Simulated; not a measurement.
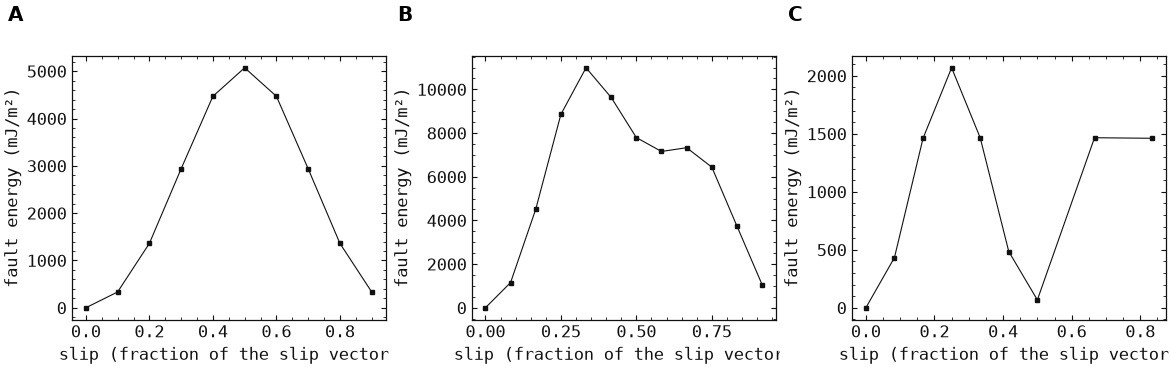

Each panel shows the fault energy against slip for one of these solids: BN, P6_3mc (No. 186), 6.0 Å³/atom; NbP, I4_1md (No. 109), 16.0 Å³/atom; W, Im-3m (No. 229), 16.3 Å³/atom.

How it was computed, with an electronic-structure code: rigid slide of a crystal across a plane by tilting cell vector c, one fault a cell, unrelaxed, by plane-wave density functional theory with PAW datasets, free energies less that of the undisturbed cell; scalar-relativistic. Level: PBE, no spin polarisation.

Match the panels to the solids.

A is W (fault energy from 0.0 mJ/m² to 5072.4 mJ/m²); B is BN (fault energy from 0.0 mJ/m² to 10989.9 mJ/m²); C is NbP (fault energy from 0.0 mJ/m² to 2069.1 mJ/m²).

For BN, limits of the calculation: reference crystal is not relaxed.

For W, limits of the calculation: atoms far too close at some points of the scan; reference crystal is not relaxed.

Cost: 25 of the runs behind this (PBE single point; inputs of 4 to 12 atoms) took 2.9 to 85 s of wall time each (median 17 s), on 2 threads of Arm Neoverse V1 or Arm Neoverse V2. The hosts were shared, and the program was a development build.
